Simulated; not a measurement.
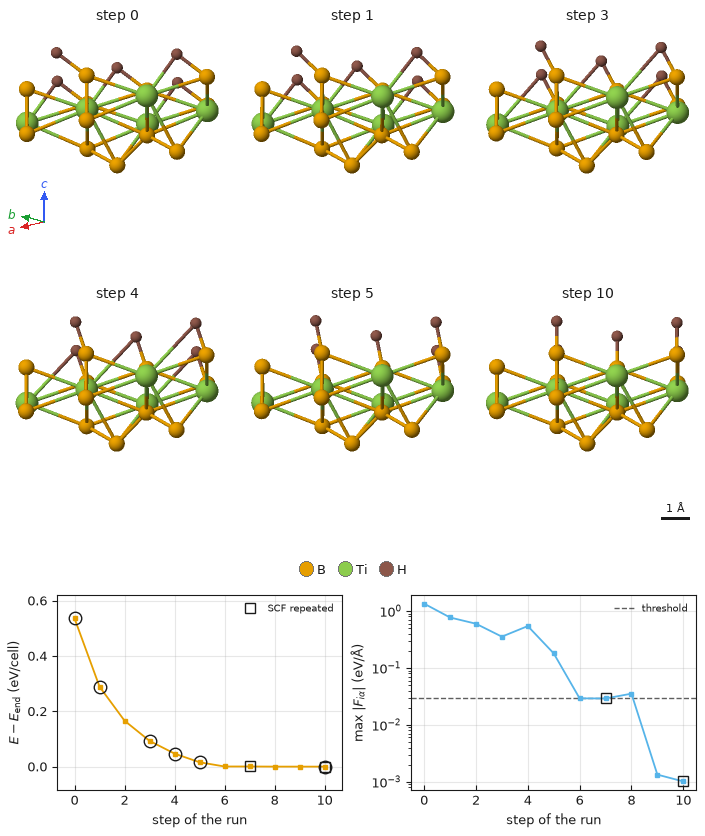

Frames of a constrained relaxation of a slab of composition Ti$_{3}$B$_{6}$H (cut from the P6/mmm phase), marked on the history of the run. A ball-and-stick model of the atoms within 4.2 Å of the atom that moves most (axes of the 3 × 2 repeat of the cell, outlined in the plane, without the vacuum), seen from a free direction.

Case: H put at a bridge Ti-B site. The slab is the (1 0 0) face of TiB2 with H on it. 4 atoms are held fixed.

Level of theory: DFT PBEsol, scalar-relativistic, plane waves, PAW.

Input file:
```yaml
crystal:
  lattice:
    - [3.0175895767, 0.0, 0.0]
    - [0.0, 3.1847627212, 0.0]
    - [0.0, 0.0, 25.9688246177]
  atoms:
    - { symbol: B, position: [0.0, 0.5, 0.3273155456] }
    - { symbol: Ti, position: [0.5, 0.0, 0.3608597314] }
    - { symbol: B, position: [0.0, 0.5, 0.3944039172] }
    - { symbol: B, position: [0.5, 0.5, 0.427948103] }
    - { symbol: Ti, position: [0.0, 0.0, 0.4618448636] }
    - { symbol: B, position: [0.5, 0.5, 0.4954388468] }
    - { symbol: B, position: [0.0, 0.5, 0.5288392199] }
    - { symbol: Ti, position: [0.5, 0.0, 0.5653725046] }
    - { symbol: B, position: [0.0, 0.5, 0.5936181139] }
    - { symbol: H, position: [0.25, 0.75, 0.6259645914] }
basis:
  ecutwfc: 420
kpoints:
  mp_grid: { grid: [10, 9, 1] }
hamiltonian:
  xc: pbesol
scf:
  occupations: { method: gaussian, width: 0.1 }
output:
  forces: true
  eigenvalues: true
  write_density: true
  write_potential: true
  elf: true
  volumetric_format: npy
relax:
  adjacent_minimum: "off"
  f_tol: 0.03
  max_steps: 70
  constraints: [{ sites: [0, 1, 2, 3] }]
efield:
  axis: 3
  dipole_correction: true
  ramp_width: 0.04
```

Run as
```bash
dft run input.yaml --threads 1 --pin off --max-ram 3072MiB --backend cpu --events-out ev --progress --plain --runs-dir out
```

What happens along the run?

Over 8 accepted moves (10 points after the start) the energy falls by 0.536 eV per cell of the calculation. The largest force component left free by the constraints goes from 1.3 to 0.001 eV/Å. 2 steps only repeated the SCF at the same geometry. H10 moves most: 1.16 Å at 72° to the normal (+c side). Largest moves by element: H 1.16 Å, Ti 0.08 Å, B 0.03 Å. The cell doesn't change. Among the contacts that change: Ti8–H10 1.918 → 2.980 Å, B9–H10 1.382 → 1.204 Å, B6–Ti8 2.415 → 2.363 Å, B7–Ti8 2.390 → 2.350 Å. Near contacts open: Ti8–H10 (1.92 → 2.98 Å). Bond angles that change, for instance: Ti8–B9–H10 55.9° → 110.4°, B7–B9–H10 127.4° → 180.0°, Ti8–B9–H10 161.0° → 110.3°. The run took roughly 8 core-minutes on a shared host. From step 0 to 1: H10 moves most (0.19 Å), energy −0.247 eV per cell of the calculation. From step 1 to 3: H10 moves most (0.38 Å), energy −0.196 eV per cell of the calculation. From step 3 to 4: H10 moves most (0.19 Å), energy −46.0 meV per cell of the calculation. From step 4 to 5: H10 moves most (0.20 Å), energy −31.3 meV per cell of the calculation. From step 5 to 10: H10 moves most (0.24 Å), energy −15.7 meV per cell of the calculation.

```json
{"step": "0", "E − E(0), meV/atom": "0.00", "largest force component, eV/Å": "1.3457", "note": ""}
{"step": "1", "E − E(0), meV/atom": "-24.67", "largest force component, eV/Å": "0.7689", "note": ""}
{"step": "2", "E − E(0), meV/atom": "-36.97", "largest force component, eV/Å": "0.5973", "note": ""}
{"step": "3", "E − E(0), meV/atom": "-44.26", "largest force component, eV/Å": "0.3541", "note": ""}
{"step": "4", "E − E(0), meV/atom": "-48.86", "largest force component, eV/Å": "0.5430", "note": ""}
{"step": "5", "E − E(0), meV/atom": "-51.99", "largest force component, eV/Å": "0.1802", "note": ""}
{"step": "6", "E − E(0), meV/atom": "-53.52", "largest force component, eV/Å": "0.0292", "note": ""}
{"step": "7", "E − E(0), meV/atom": "-53.52", "largest force component, eV/Å": "0.0291", "note": "same geometry, SCF repeated"}
{"step": "8", "E − E(0), meV/atom": "-53.56", "largest force component, eV/Å": "0.0353", "note": ""}
{"step": "9", "E − E(0), meV/atom": "-53.56", "largest force component, eV/Å": "0.0013", "note": ""}
{"step": "10", "E − E(0), meV/atom": "-53.56", "largest force component, eV/Å": "0.0010", "note": "same geometry, SCF repeated"}
```

Limits of the set-up: the periodic images lie only 3.0 Å apart, so the values are limited by the cell's size.
